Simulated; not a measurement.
# Al$_{15}$SiP$_{16}$ (cell charge +1, with a compensating background) (cell with a defect): what the fields show

Input

```
crystal:
  lattice:
    - [5.5073398859, 5.5073398859, -5.5073398859]
    - [-5.5073398859, -5.5073398859, -5.5073398859]
    - [-5.5073398859, 5.5073398859, 5.5073398859]
  atoms:
    - { symbol: Si, position: [0.2543174426, 0.0024489413, 0.750790772] }
    - { symbol: Al, position: [0.4971723345, 0.7476930305, 0.7493663517] }
    - { symbol: Al, position: [0.7501986144, 0.4996752242, 0.7494310493] }
    - { symbol: Al, position: [0.7501876036, -0.0003247366, 0.2494398166] }
    - { symbol: Al, position: [-0.0018465155, 0.9996918905, -0.003551831] }
    - { symbol: Al, position: [0.2503242539, 0.7478993889, -0.0034478025] }
    - { symbol: Al, position: [0.5022191642, 0.4987699453, 0.0014574305] }
    - { symbol: Al, position: [0.7492272799, 0.2517057275, 0.0013520649] }
    - { symbol: Al, position: [-0.001737131, 0.2466914566, 0.7494365787] }
    - { symbol: Al, position: [0.4972644885, -0.0003504298, 0.497430044] }
    - { symbol: Al, position: [0.7513687378, 0.7528544846, 0.502547942] }
    - { symbol: Al, position: [0.0032775715, 0.7526929172, 0.2504917169] }
    - { symbol: Al, position: [0.250209099, 0.4997118172, 0.2494525776] }
    - { symbol: Al, position: [0.5022562886, 0.2517010721, 0.2486143047] }
    - { symbol: Al, position: [0.0032818907, 0.5006192936, 0.5025253968] }
    - { symbol: Al, position: [0.2503442086, 0.2469204116, 0.4976266411] }
    - { symbol: P, position: [0.2524419161, 0.9977175896, -0.0074979911] }
    - { symbol: P, position: [0.5000002356, 0.7476331747, -0.0007662695] }
    - { symbol: P, position: [0.7521378693, 0.5016874395, 0.0015965073] }
    - { symbol: P, position: [0.7483796734, -0.0002586839, 0.4996352748] }
    - { symbol: P, position: [0.0005166829, 0.9997867455, 0.2476578783] }
    - { symbol: P, position: [0.2502521398, 0.7499010833, 0.2475302177] }
    - { symbol: P, position: [0.5024417701, 0.5016439506, 0.2514664603] }
    - { symbol: P, position: [0.7520983412, 0.2518370255, 0.2513550774] }
    - { symbol: P, position: [-0.0018360216, 0.2495008788, -0.0007496175] }
    - { symbol: P, position: [0.4911708829, 0.998086329, 0.7470058762] }
    - { symbol: P, position: [0.7483057188, 0.7498684918, 0.7494350269] }
    - { symbol: P, position: [0.006436536, 0.7573850498, 0.5051534007] }
    - { symbol: P, position: [0.2502095769, 0.4978504242, 0.4995972446] }
    - { symbol: P, position: [0.4999949558, 0.2494405984, 0.4973529857] }
    - { symbol: P, position: [0.0004954343, 0.4978676466, 0.7495862705] }
    - { symbol: P, position: [0.2491376432, 0.2400068871, 0.7464212369] }
  host:
    lattice:
      - [0.0, 2.7536699429, 2.7536699429]
      - [2.7536699429, 0.0, 2.7536699429]
      - [2.7536699429, 2.7536699429, 0.0]
    atoms:
      - { symbol: Al, position: [0.0, 0.0, 0.0] }
      - { symbol: P, position: [0.75, 0.75, 0.75] }
total_charge: 1
basis:
  ecutwfc: 420
  xc_grid: 2
kpoints:
  mp_grid: { grid: [2, 2, 2], shift: [0.5, 0.5, 0.5] }
hamiltonian:
  xc: pbe
scf:
  occupations: { method: gaussian, width: 0.01 }
output:
  forces: true
  stress: false
  eigenvalues: true
  charged_corrections:
    defect_position: [0.25, 0.0, 0.75]
    epsilon: [[10.3826, 0.0, 0.0], [0.0, 10.3826, 0.0], [0.0, 0.0, 10.3826]]
  write_density: true
  write_potential: true
  elf: true
  volumetric_format: npy
relax:
  adjacent_minimum: "off"
  f_tol: 0.025
  max_steps: 45
```

Launched as:

```sh
dft run input.yaml --threads 4 --pin off --max-ram 10240MiB --backend cpu --events-out ev --progress --plain --runs-dir out
```

The fields are those of the run's last geometry, not of the input's.

Level of theory: DFT PBE, scalar-relativistic, plane waves, PAW.

In a PAW calculation such maps are meaningful between the atoms, not at the nuclei.

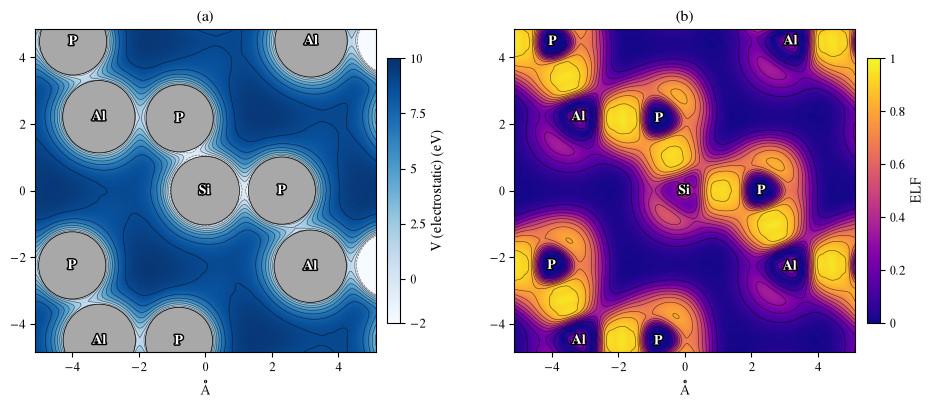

Figure 1. (a) electrostatic potential (local pseudopotential plus Hartree) felt by an electron; (b) electron localisation function on the (001) plane of the calculation cell. Grey discs cover the atomic cores in the potential map.

Question: Describe what can be read from this map.

Answer:
- The section cuts through Si, Al and P sites.
- Si–P (2.30 Å): the ELF peaks at about 0.95 between the atoms, as expected for a covalent bond.
- Al–P (2.39 Å): the ELF peaks at about 0.95 between the atoms; a covalent bond.
- Al–P (2.43 Å): the ELF peaks at about 0.95 between the atoms; a covalent bond.
- Outside the cores the potential energy rises away from the atoms and is highest about 2.2 Å from the nearest atoms; its zero is arbitrary.

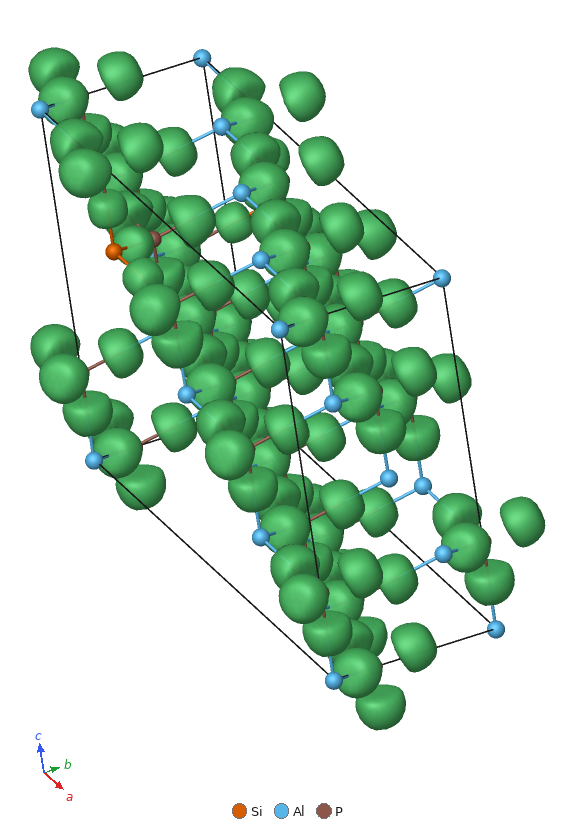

Figure 2. Isosurface of the ELF at 0.85 (green), seen slightly off an axis. Core shells and regions of very low density are left out. Sticks mark near contacts.

Question: Identify the bonds, lone pairs and shells in this picture.

Answer: The ELF exceeds this value in 60 regions between bonded Al–P atoms (shared pairs) and four regions between bonded P–Si atoms (shared pairs), counted in one cell of 32 atoms. Any copies at cell faces, edges or corners count once. Along the contacts the grid gives the following. Al–P (2.37 Å): the ELF peaks at about 0.95 between the atoms (a covalent bond).

Question: Metal or insulator at this level of theory?

Answer: It is gapped, with a Kohn–Sham gap of 2.3 eV at the computed k-points (the band edges may lie off the mesh, which would make the gap smaller).

Time and hardware: the PBE relaxation behind this (32 atoms in its input) took 15 s on 4 threads of AMD EPYC 9R45 (Zen 5), with a peak memory of 1.5 GiB. The machine was shared with other jobs. The program was a development build.
